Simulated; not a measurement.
## Band-structure calculation, with input and output: SrPb

System: SrPb (Cmcm, 4 atoms in the cell).
Method: DFT PBE, scalar-relativistic, plane waves, PAW, no spin polarisation.

The structure derives from an entry of the Crystallography Open Database. Figures and captions count atoms from 1; the log counts them from 0 in places.

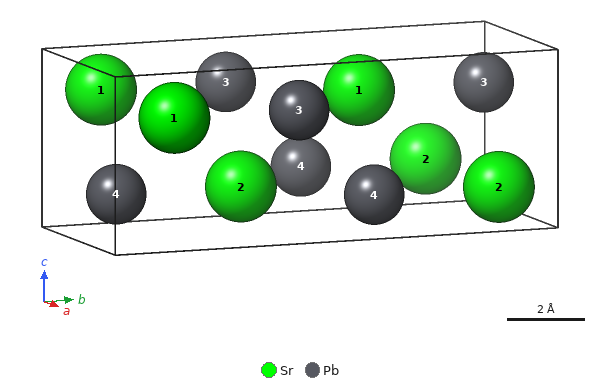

The structure (spheres-only view of the cell 2 times as large as that of the calculation, set on its symmetry axes, seen slightly off an axis; atoms are numbered from 1 in the order of the input).

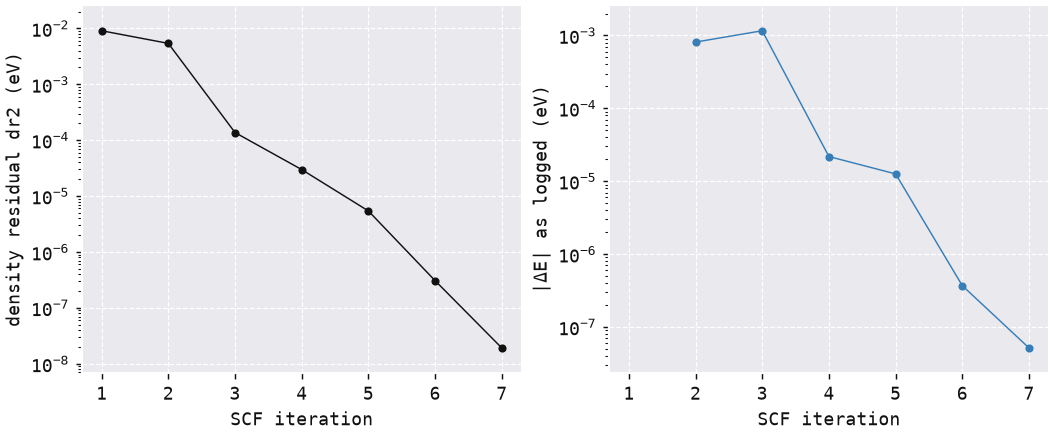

Convergence of the self-consistent field: density residual dr2 and size of the energy change against the SCF iteration. The residual falls at every step.

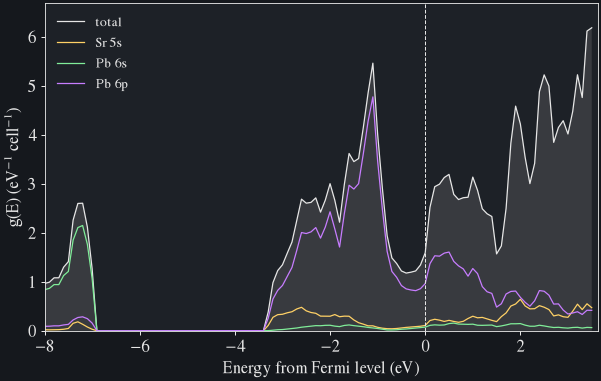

Density of states (projected on Löwdin-orthogonalised atomic shells), with energies from the Fermi level. There are states at the Fermi level: a metal at this level of theory.

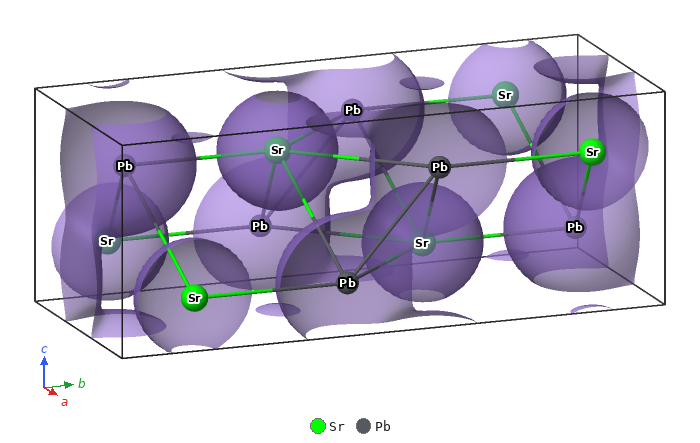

Isosurface of the valence charge density (pseudo) at 0.15 e/Å³ (purple), seen slightly off an axis. Sticks mark near contacts. The outline is the cell set on symmetry axes. At this value the density is joined into chains; it holds about 85 % of the electrons treated as valence (semicore included). It is pinched off along the Sr–Pb (3.50 Å) and Sr–Pb (3.73 Å) contacts. On the grid the lowest density along these lines, outside the cores, is 0.22 e/Å³ (Pb–Pb, 3.16 Å), 0.09 e/Å³ (Sr–Pb, 3.50 Å) and 0.08 e/Å³ (Sr–Pb, 3.73 Å). The plotted fields are those of the smooth pseudo-waves, so they aren't physical inside the PAW spheres.

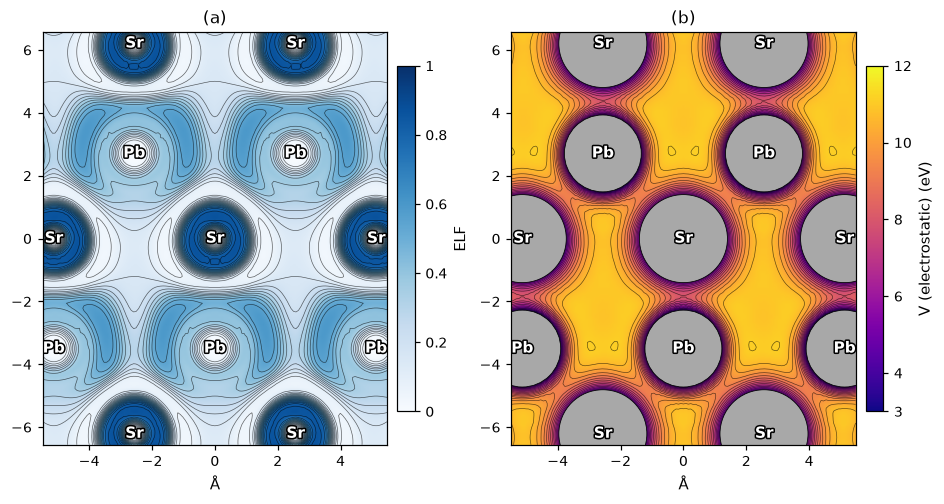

(a) ELF; (b) electrostatic potential energy of an electron on the (001) plane of the conventional cell. Grey discs, where drawn, cover atomic cores. Atoms in the plane: Sr and Pb. Sr–Pb (3.73 Å): the ELF is about 0.25 at the midpoint and 0.05 at its lowest between the atoms, as expected for ionic bonding with no shared pair. The strong features right at Sr lie inside the PAW spheres (semicore, d or f shells) and say nothing about bonding. Outside the cores the potential energy rises away from the atoms and is highest about 2.2 Å from the nearest atoms; outside the discs it spans about 7 eV, and its zero is arbitrary.

The input and output of the run follow.

**Input**
```yaml
crystal:
  lattice:
    - [2.5636478598, -6.208596452, 0.0]
    - [2.5636478598, 6.208596452, 0.0]
    - [0.0, 0.0, 4.6981251825]
  atoms:
    - { symbol: Sr, position: [0.866531731, 0.133468269, 0.75] }
    - { symbol: Sr, position: [0.133468269, 0.866531731, 0.25] }
    - { symbol: Pb, position: [0.5848405262, 0.4151594738, 0.75] }
    - { symbol: Pb, position: [0.4151594738, 0.5848405262, 0.25] }
basis:
  ecutwfc: 420
kpoints:
  mp_grid: { grid: [10, 10, 10] }
  band_path:
    path:
      - [[0.0, 0.0, 0.0], [-0.5, 0.5, 0.0], [-0.29262554, 0.70737446, 0.0]]
      - [[0.29262554, 0.29262554, 0.0], [0.0, 0.0, 0.0], [0.0, 0.0, 0.5], [0.29262554, 0.29262554, 0.5]]
      - [[-0.29262554, 0.70737446, 0.5], [-0.5, 0.5, 0.5], [-0.5, 0.5, 0.0]]
      - [[0.0, 0.0, 0.0], [0.0, 0.5, 0.0], [0.0, 0.5, 0.5], [0.0, 0.0, 0.5], [-0.5, 0.5, 0.5]]
    npoints: 14
hamiltonian:
  xc: pbe
scf:
  occupations: { method: gaussian, width: 0.1 }
  n_extra_bands: 10
output:
  forces: true
  stress: true
  eigenvalues: true
  populations: true
  dos: { projected: true, de: 0.02, nscf_kmesh: { grid: [15, 15, 15] } }
  bader: true
  write_density: true
  write_potential: true
  elf: true
  volumetric_format: npy
```

Launch command:
```bash
dft run input.yaml --threads 1 --pin off --max-ram 2560MiB --backend cpu --events-out ev --progress --plain --runs-dir out
```

**The program's output**
```
scf.n_extra_bands = 10 over 24 filled bands (N_el = 48.0): the run solves 34 bands
Engine: dft, x86_64-unknown-linux-gnu
Pseudopotentials: kind: paw
Pseudopotential: Sr, paw, valence charge 10, recommended cutoff 420 eV (normal), Sr.paw
Pseudopotential: Pb, paw, valence charge 14, recommended cutoff 420 eV (normal), Pb.paw
Functional definition: PBE
  parameter kappa = 0.804
  parameter beta = 0.06672455060314922
  exchange = pbe_x(kappa = kappa, mu = beta*pi^2/3)
  correlation = pbe_c(beta = beta)
Crystal: 4 atoms, lattice volume = 149.557 Å³
Basis set: ecut = 420 eV, 2943 PW (Γ), exchange–correlation on 90×90×64 points (8 copies of the dense FFT grid, shifted against one another)
Bands: 34, of which v1, the nominal top of the filled ones, is band 24 counted from 1 (23 counted from 0)
Symmetry: 8 space group operations
Space group: Cmcm (ITA 63), of the structure as read, at distance tolerance 5.3e-5 Å
k-points: 186 of 1000
Non-local potential: Sr, projectors of the file, l = 0: 3, l = 1: 2, l = 2: 2
Non-local potential: Pb, projectors of the file, l = 0: 2, l = 1: 2, l = 2: 2, l = 3: 2
PAW form: soft (Blöchl's): semilocal exchange-correlation on the pseudo side does not see the compensation charge
PAW one-centre angular grid: Sr, 110 points (default); XC on 64 Gauss nodes
PAW one-centre angular grid: Pb, 590 points (default); XC on 64 Gauss nodes
Initial density: superposition of atomic densities (neutral atoms: chi_scale 0, normalization atom), corrected by the library's trained network
Initial wavefunctions: pseudopotential atomic-orbital guess
Functional: x = pbe(κ = 0.804, μ = 0.2195149727645171), c = pbe(β = 0.06672455060314922)
SCF iter   1: F=—  HF=-30903.476217 eV  |F-HF|=—  |Δ(HF+E_count)|=         —  Δρ=1.47e-3  dr2=9.07e-3  ethr=1.77e-3  ⟨swp⟩=10.3  Hψ=39670  notcnv=0  defer=50
preconditioner: auto → Kerker (q_TF=auto, 2.258 Å⁻¹)  [metal: Δε(μ)=0.003 eV  Ē_g=16.362 eV  σ=0.100 eV  W_gap=0.02  n_scr=26 (ndim 8)  ℏωp=20.1 eV  f_vac=0.000  D(μ)=1.89/eV (n_scr^D=8)]
SCF iter   2: F=—  HF=-30903.475406 eV  |F-HF|=—  |Δ(HF+E_count)|=   8.11e-4  Δρ=1.05e-3  dr2=5.39e-3  ethr=1.89e-5  ⟨swp⟩=2.1  Hψ=11028  notcnv=0  defer=57
SCF iter   3: F=—  HF=-30903.474243 eV  |F-HF|=—  |Δ(HF+E_count)|=   1.16e-3  Δρ=2.30e-4  dr2=1.37e-4  ethr=1.12e-5  ⟨swp⟩=2.0  Hψ=6742  notcnv=0  defer=57
SCF iter   4: F=—  HF=-30903.474221 eV  |F-HF|=—  |Δ(HF+E_count)|=   2.18e-5  Δρ=1.05e-4  dr2=2.98e-5  ethr=2.86e-7  ⟨swp⟩=2.2  Hψ=9059  notcnv=0  defer=57
SCF iter   5: F=—  HF=-30903.474208 eV  |F-HF|=—  |Δ(HF+E_count)|=   1.26e-5  Δρ=4.69e-5  dr2=5.42e-6  ethr=6.20e-8  ⟨swp⟩=2.0  Hψ=6794  notcnv=0  defer=57
SCF iter   6: F=—  HF=-30903.474209 eV  |F-HF|=—  |Δ(HF+E_count)|=   3.69e-7  Δρ=1.10e-5  dr2=3.07e-7  ethr=1.13e-8  ⟨swp⟩=2.8  Hψ=9293  notcnv=0  defer=57
SCF iter   7: F=-30903.474209 eV  HF=-30903.474209 eV  |F-HF|=2.18e-10  |Δ(HF+E_count)|=   5.16e-8  Δρ=2.55e-6  dr2=1.92e-8  ethr=2.08e-10  ⟨swp⟩=15.7  Hψ=52237  notcnv=0
SCF 1 converged in 7 iterations: F = -30903.474209 eV  dr2 = 1.92e-8
  greatest PAW one-centre occupation: 0.987 electrons in one spin orbital (limit 2), on the Sr atom at site 1 (counted from 0), in its partial waves of l = 0
NSCF: frozen V_eff on 158 k-points
NSCF: frozen V_eff on 512 k-points
SCF converged after 7 iterations
Free energy (F): -30903.474209 eV
Harris-Foulkes:  -30903.474209 eV  (|F-HF|=2.18e-10)
Internal energy: -30903.464717 eV  (E = F + TS)
E sigma→0 (E₀):  -30903.469463 eV
Entropy (-TS):   -0.009492 eV (-2.373 meV/atom)
Fermi energy:    8.207888 eV
--- Per-component energies (eV) ---
  E_band       = -347.094734
  E_kinetic    = 1070.488937
  E_local      = -3954.508420  (includes V_loc(G=0)·N_el)
  E_nonlocal   = 1102.393609
  E_hartree    = 1391.274288
  E_xc         = -785.817745
  E_vxc        = -586.562230  (∫ρ·V_xc dr)
  E_paw        = -26206.606960  (= ΣΔE_a)
  E_vpaw       = -761.460866  (= ΣTr[D̂ρ^β])
  E_aug_tail   = 0.000095  (compensation charges beyond the density's cutoff)
  E_ewald      = -3520.688520
  E_smearing   = -0.009492  (= −TS)
  E_closure    = 0.000000  (closes the sum)
  Σ components = -30903.474209   (vs F -30903.474209, Δ=0.00e0)
--- Forces (eV/Å), atoms counted from 1 ---
  atom   1  Sr     0.00000000     0.00055918     0.00000000
  atom   2  Sr     0.00000000    -0.00055918     0.00000000
  atom   3  Pb     0.00000000    -0.00019027     0.00000000
  atom   4  Pb     0.00000000     0.00019027     0.00000000
  max |Σ_I F_I| component: 8.13e-20 eV/Å
--- Stress (GPa, compression-positive) ---
        0.000027       0.000000       0.000000
        0.000000       0.004920       0.000000
        0.000000       0.000000      -0.000355
  P = ⅓ Tr σ = 0.0015 GPa (0.015 kbar)
--- Band table (eV; the first three rows and the last of 186) ---
  k-point 0: bands = ["-27.9107", "-27.8969", "-10.0401", "-9.9404", "-9.9204", "-9.9133", "-9.8765", "-9.8412", "-8.7085", "-8.5997", "-8.4819", "-8.4736", "-8.4305", "-8.3618", "-8.3575", "-8.3269", "-8.2909", "-8.2510", "-1.6139", "1.0794", "6.1439", "7.0638", "7.4254", "8.4339", "8.8687", "9.0683", "10.0739", "10.3398", "10.9773", "11.0302", "11.4566", "11.6243", "11.8016", "12.0551"]
  k-point 1: bands = ["-27.9102", "-27.8971", "-10.0363", "-9.9421", "-9.9229", "-9.9184", "-9.8787", "-9.8480", "-8.7031", "-8.5917", "-8.4770", "-8.4766", "-8.4334", "-8.3618", "-8.3560", "-8.3284", "-8.2900", "-8.2544", "-1.5464", "1.0497", "6.2087", "6.8415", "7.0605", "8.7086", "9.0093", "9.1259", "9.7931", "10.0170", "10.4481", "11.4991", "11.6455", "11.7914", "12.2813", "12.3244"]
  k-point 2: bands = ["-27.9089", "-27.8977", "-10.0256", "-9.9464", "-9.9313", "-9.9297", "-9.8856", "-9.8660", "-8.6870", "-8.5691", "-8.4887", "-8.4630", "-8.4379", "-8.3746", "-8.3440", "-8.3319", "-8.2880", "-8.2627", "-1.3477", "0.9376", "6.1406", "6.3870", "7.0606", "8.3456", "8.6930", "9.2936", "9.4246", "9.8910", "10.9382", "11.6281", "11.7570", "11.9623", "12.7069", "12.9311"]
  k-point 185: bands = ["-27.9024", "-27.9024", "-10.0204", "-10.0204", "-9.9493", "-9.9493", "-9.8766", "-9.8766", "-8.5846", "-8.5846", "-8.4507", "-8.4507", "-8.4435", "-8.4435", "-8.3272", "-8.3272", "-8.2825", "-8.2825", "-0.0313", "-0.0313", "5.0862", "5.0862", "7.5718", "7.5718", "9.1747", "9.1747", "10.9215", "10.9215", "11.0264", "11.0264", "11.3890", "11.3890", "12.5872", "12.5872"]
--- Löwdin populations: 4 sites ---
  site symbol       q [e]
     0     Sr      8.4869
     1     Sr      8.4869
     2     Pb     15.2161
     3     Pb     15.2161
  spilling = 0.012377 (of n_electrons = 48.000000)
--- Bader charges: 4 sites ---
  site symbol  charge [e]  shift [e]
     0     Sr      1.2494     0.0000
     1     Sr      1.2494     0.0000
     2     Pb     -1.2494     0.0000
     3     Pb     -1.2494     0.0000
  estimated error of the sums over rays = 4.6e-4 e
```

**Summary**

- outcome: converged
- space group (tolerance 0.01 Å): Cmcm (63)
- electrons treated: 48
- free energy: −30903.4742 eV
- Fermi energy: 8.208 eV
- gap on the k-point mesh: none (metallic)
- pressure: 0.00 GPa
- largest force (length of the vector): 0.001 eV/Å
- hardware: 1 thread of Intel Xeon @ 2.50GHz (Skylake/Cascade Lake), 189 GiB of memory available, shared host
- wall time: 7.6 min
- peak memory: 1.6 GiB

**Remarks**

Spin–orbit coupling is left out, which matters for Pb.
